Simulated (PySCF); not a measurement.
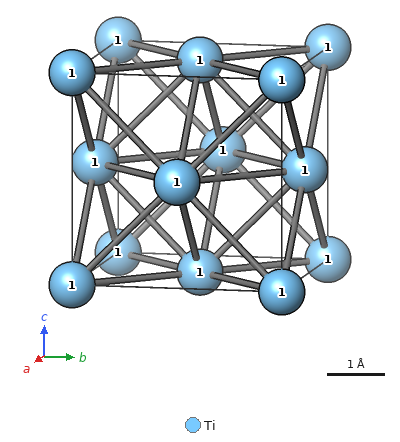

Figure 1. The structure (ball-and-stick view of the cell 4 times as large as that of the calculation, set on its symmetry axes, seen slightly off an axis; atoms are numbered from 1 in the order of the input).

# Density-of-states run, with input and output: Ti

The run: density-of-states run of Ti (Fm-3m, 1 atom in the cell). Method and program: Kohn-Sham DFT of a periodic cell in Gaussian orbitals, PBE, DZVP-MOLOPT-SR/GTH-PBE, no spin polarisation (PySCF 2.14.0).

The structure derives from an entry of the Crystallography Open Database. Its volume is 0.80 times that of the source entry. It belongs to a series of runs on one base structure; here: volume = 0.8.

## Log
```
Discarded 0 diffused primitive functions, 0 contracted functions
time reversal: False
k-points in IBZ                         weights
  0:  0.000000,  0.000000,  0.000000    1/27
  1:  0.666667,  0.666667,  0.000000    6/27
  2:  0.666667,  0.666667,  0.333333    12/27
  3:  0.666667,  0.666667,  0.666667    8/27

******** <class 'pyscf.pbc.scf.smearing.SmearingKsymAdaptedKRKS'> ********
method = SmearingKsymAdaptedKRKS
initial guess = minao
damping factor = 0
level_shift factor = 0
DIIS = <class 'pyscf.scf.diis.CDIIS'>
diis_start_cycle = 1
diis_space = 8
diis_damp = 0
SCF conv_tol = 1e-07
SCF conv_tol_grad = None
SCF max_cycles = 60
direct_scf = True
direct_scf_tol = 1e-13

******** PBC SCF flags ********
N kpts (BZ) = 27
N kpts (IBZ) = 4
Exchange divergence treatment (exxdiv) = ewald
    madelung (= occupied orbital energy shift) = 0.21457714259199934
    Total energy shift due to Ewald probe charge = -1/2 * Nelec*madelung = -1.28746285555
DF object = <pyscf.pbc.df.fft.FFTDF object>
XC functionals = pbe
small_rho_cutoff = 0
Uniform grid, mesh = [37 37 37]
Set gradient conv threshold to 0.000316228
nelec by numeric integration = 12.004504134975818
init E= -58.6351949987112
    sigma = 0.00183747  Optimized mu = 0.688274058558  entropy = 0.569846031412
nelec by numeric integration = 12.000000000000927
    Total E(T) = -58.1637803768734  Free energy = -58.1648274518607  E0 = -58.164303914367
cycle= 1 E= -58.1637803768734  delta_E= 0.471  |g|= 0.288  |ddm|= 4.47
    sigma = 0.00183747  Optimized mu = 0.651155267454  entropy = 0.813177574776
nelec by numeric integration = 12.000000000000794
    Total E(T) = -58.1580490262221  Free energy = -58.1595432156204  E0 = -58.1587961209213
cycle= 2 E= -58.1580490262221  delta_E= 0.00573  |g|= 0.338  |ddm|= 2.64
    sigma = 0.00183747  Optimized mu = 0.672397309909  entropy = 0.913046450308
nelec by numeric integration = 12.000000000000927
    Total E(T) = -58.1708942277746  Free energy = -58.1725719232357  E0 = -58.1717330755051
cycle= 3 E= -58.1708942277746  delta_E= -0.0128  |g|= 0.0179  |ddm|= 1.64
    sigma = 0.00183747  Optimized mu = 0.670939673366  entropy = 0.937153951659
nelec by numeric integration = 12.000000000000913
    Total E(T) = -58.1708839274899  Free energy = -58.1726059197615  E0 = -58.1717449236257
cycle= 4 E= -58.1708839274899  delta_E= 1.03e-05  |g|= 0.000877  |ddm|= 0.0906
    sigma = 0.00183747  Optimized mu = 0.671000121737  entropy = 0.935699997007
nelec by numeric integration = 12.000000000000917
    Total E(T) = -58.1708866933873  Free energy = -58.1726060140608  E0 = -58.171746353724
cycle= 5 E= -58.1708866933873  delta_E= -2.77e-06  |g|= 2.81e-05  |ddm|= 0.00544
    sigma = 0.00183747  Optimized mu = 0.670998179651  entropy = 0.935745189344
nelec by numeric integration = 12.000000000000911
    Total E(T) = -58.1708866104425  Free energy = -58.1726060141555  E0 = -58.171746312299
cycle= 6 E= -58.1708866104425  delta_E= 8.29e-08  |g|= 7.2e-08  |ddm|= 0.000168
    sigma = 0.00183747  Optimized mu = 0.670998169468  entropy = 0.935745406911
nelec by numeric integration = 12.000000000000911
    Total E(T) = -58.1708866100426  Free energy = -58.1726060141555  E0 = -58.171746312099
Extra cycle  E= -58.1708866100426  delta_E= 4e-10  |g|= 9.04e-08  |ddm|= 8.44e-07
converged SCF energy = -58.1708866100426
levels (eV)
k  0.0000  0.0000  0.0000   -39.762 -13.663 -13.663 -13.663 11.523 18.913 18.913 18.913 21.241 21.241 45.554
k  0.6667  0.6667  0.0000   -39.438 -14.748 -14.053 -14.053 14.716 16.062 19.985 21.665 21.665 22.351 36.308
k  0.6667  0.6667  0.3333   -39.353 -14.681 -14.662 -13.996 16.110 16.635 18.298 20.745 22.113 26.998 29.468
k  0.6667  0.6667  0.6667   -39.518 -14.821 -13.801 -13.801 14.463 18.227 19.046 19.046 21.931 21.931 32.418
Mulliken charges [-0.]
    3.30    0.0000
    3.80    0.0000
    4.30    0.0000
    4.80    0.0000
    5.30    0.0000
    5.80    0.0000
    6.30    0.0000
    6.80    0.0000
    7.30    0.0000
    7.80    0.0000
    8.30    0.0000
    8.80    0.0000
    9.30    0.0000
    9.80    0.0000
   10.30    0.0000
   10.80    0.0000
   11.30    0.0655
   11.80    0.0357
   12.30    0.0000
   12.80    0.0000
   13.30    0.0000
   13.80    0.0001
   14.30    0.8980
   14.80    1.1384
   15.30    0.0006
   15.80    0.5346
   16.30    1.5945
   16.80    1.2931
   17.30    0.0001
   17.80    0.0370
   18.30    3.7644
   18.80    1.2813
   19.30    0.7687
   19.80    0.5503
   20.30    0.1605
   20.80    2.2134
   21.30    0.4901
   21.80    3.9959
   22.30    2.3530
   22.80    0.0134
   23.30    0.0000
   23.80    0.0000
   24.30    0.0000
   24.80    0.0000
   25.30    0.0000
   25.80    0.0000
   26.30    0.0000
   26.80    0.9868
   27.30    0.3127
   27.80    0.0000
   28.30    0.0000
```

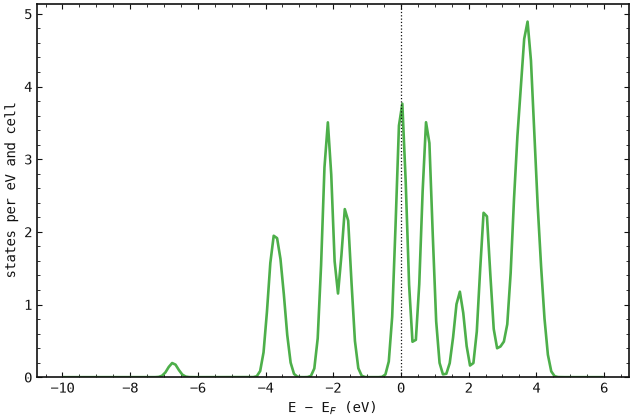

Figure 2. Density of states from the levels on the mesh of the run, whose fine structure reflects that mesh, with energies from the Fermi level of the run. At the top of the window the curve may fall because the computed bands end.

The run was set up as follows.

## Input file
```python
import json
import numpy as np
from pyscf.pbc import gto, scf, dft, df

cell = gto.Cell()
cell.basis = 'DZVP-MOLOPT-SR-GTH-q12'
cell.pseudo = 'GTH-PBE-q12'
cell.fromfile('POSCAR', format='poscar')
cell.ke_cutoff = 236  # hartree
cell.exp_to_discard = 0.02
cell.precision = 1e-08
cell.space_group_symmetry = True
cell.symmorphic = False
cell.max_memory = 5040  # MB
cell.verbose = 4
cell.build()

res = {}
kpts = cell.make_kpts([3, 3, 3], space_group_symmetry=True, time_reversal_symmetry=True)
cell.space_group_symmetry = False  # the mesh holds the operations; no search on the supercells of the integral code
mf = dft.KRKS(cell, kpts, xc='pbe')
mf = mf.multigrid_numint()
mf = mf.smearing(sigma=0.00183747, method='fermi')  # hartree
mf.conv_tol = 1e-07
mf.max_cycle = 60

mf.kernel()
res.update(converged=bool(mf.converged), e_tot=mf.e_tot, nelec=cell.nelectron, nao=cell.nao, mesh=list(map(int, cell.mesh)), a=cell.lattice_vectors().tolist(), coords=cell.atom_coords().tolist(),
           mo_energy=[np.real(x).tolist() for x in mf.mo_energy], mo_occ=[np.real(x).tolist() for x in mf.mo_occ])
res.update(e_free=mf.e_free, e_zero=mf.e_zero)
res.update(kpts=kpts.kpts_scaled_ibz.tolist(), weights=kpts.weights_ibz.tolist())
res['parts'] = {k: float(np.real(v)) for k, v in mf.scf_summary.items() if np.isscalar(v)}
json.dump(res, open('results.json', 'w'))
if not mf.converged:
    raise SystemExit('SCF not converged')

print('levels (eV)')
for i, kp in enumerate(res['kpts'][:40]):
    print('k %7.4f %7.4f %7.4f  ' % tuple(kp), ' '.join('%.3f' % (x * 27.211386) for x in res['mo_energy'][i][:11]))

mf = mf.to_khf()  # unfold to the whole mesh
kpts = mf.kpts
# Mulliken populations
dm, s = np.asarray(mf.make_rdm1()), np.asarray(mf.get_ovlp())
sites = cell.aoslice_by_atom()[:, 2:]
tot = np.einsum('kij,kji->i', dm, s).real / len(kpts)
res['mulliken'] = [cell.atom_charge(i) - tot[a0:a1].sum() for i, (a0, a1) in enumerate(sites)]
print('Mulliken charges', np.round(res['mulliken'], 5))

# density of states, Gaussians of 0.15 eV
e = np.asarray(mf.mo_energy).real.reshape(1, -1) * 27.211386
ef = mf.get_fermi()
ef = np.max(ef) * 27.211386
x = np.arange(-15, 10.01, 0.1) + round(ef, 1)
dos = np.exp(-((x[:, None, None] - e) / 0.15) ** 2 / 2).sum(-1).T / (0.15 * np.sqrt(2 * np.pi) * len(kpts)) * 2
res.update(dos_e=x.tolist(), dos=dos.tolist())
for a, b in zip(x[::5], dos.T[::5]):
    print('%8.2f' % a, ' '.join('%9.4f' % y for y in b))
res['done'] = True
json.dump(res, open('results.json', 'w'))
```

## File POSCAR
```
Ti
1.0
    0.0000000000      1.8844850664      1.8844850664
    1.8844850664      0.0000000000      1.8844850664
    1.8844850664      1.8844850664      0.0000000000
Ti
1
Direct
    0.0000000000      0.0000000000      0.0000000000
```

Launch command:
```bash
OMP_NUM_THREADS=4 python -u run.py > log
```

## Key numbers

```csv
quantity,value
outcome,converged
space group (tolerance 0.01 Å),Fm-3m (225)
electrons treated,12
free energy,−1582.9573 eV
total energy,−1582.9105 eV
Fermi energy of the self-consistent step,18.259 eV
gap on the k-point mesh,none (metallic)
hardware,"4 threads of Arm Neoverse N1, 24 GiB of memory available, shared host"
wall time,5.4 min (CPU time 21 min)
peak memory,0.54 GiB
```

## Notes

Points of doubt noted for this run: coarse mesh. The k-point mesh is coarse for a cell of this size, so the results may not be converged.
